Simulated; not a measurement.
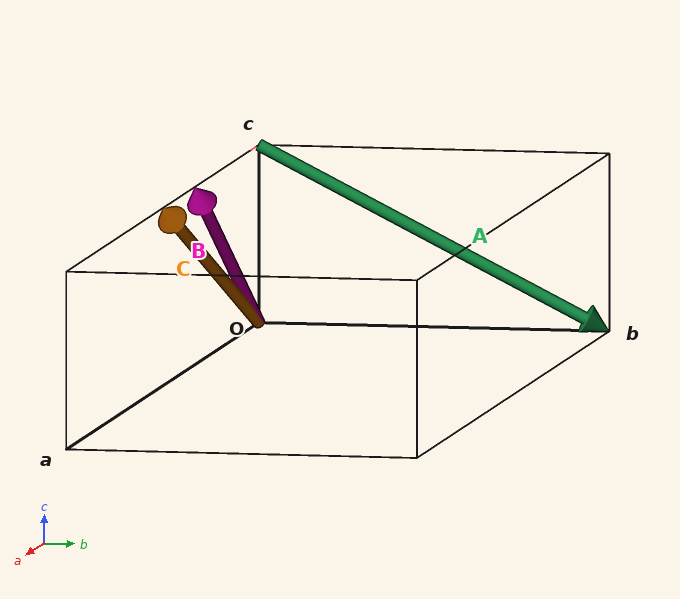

Each arrow starts at a corner of the unit cell and ends on its surface; where a tip isn't a corner, dashed lines run from it parallel to the axes. Crystal: TaN, the end point of a relaxation at a target pressure of 15 GPa with the program, DFT r2SCAN, scalar-relativistic, plane waves, PAW. The drawing is computed from the coordinates (standard cell, symmetry found to 0.002 Å).

a = 5.123 Å, b = 5.123 Å, c = 2.875 Å, α = 90.00°, β = 90.00°, γ = 120.00°.

> Which lattice directions are drawn?

Arrow A runs from (0, 0, 1) to (0, 1, 0), so [0 1 −1], in four indices [−1 2 −1 −3]; Arrow B runs from (0, 0, 0) to (1/3, 0, 1), so [1 0 3], in four indices [2 −1 −1 9]; Arrow C runs from (0, 0, 0) to (1/2, 0, 1), so [1 0 2], in four indices [2 −1 −1 6].

> How long is the vector ua + vb + wc in each case, and what angles do the directions make?

A 5.874 Å; B 10.031 Å; C 7.701 Å. A–B: 130.0°. A–C: 131.0°. B–C: 11.0°.

The run behind this (6 atoms in its input) took 2.1 min of wall time on one thread of Intel Xeon 6975P-C (Granite Rapids), with a peak memory of 0.71 GiB. The host was shared with other jobs. The program was a development build.
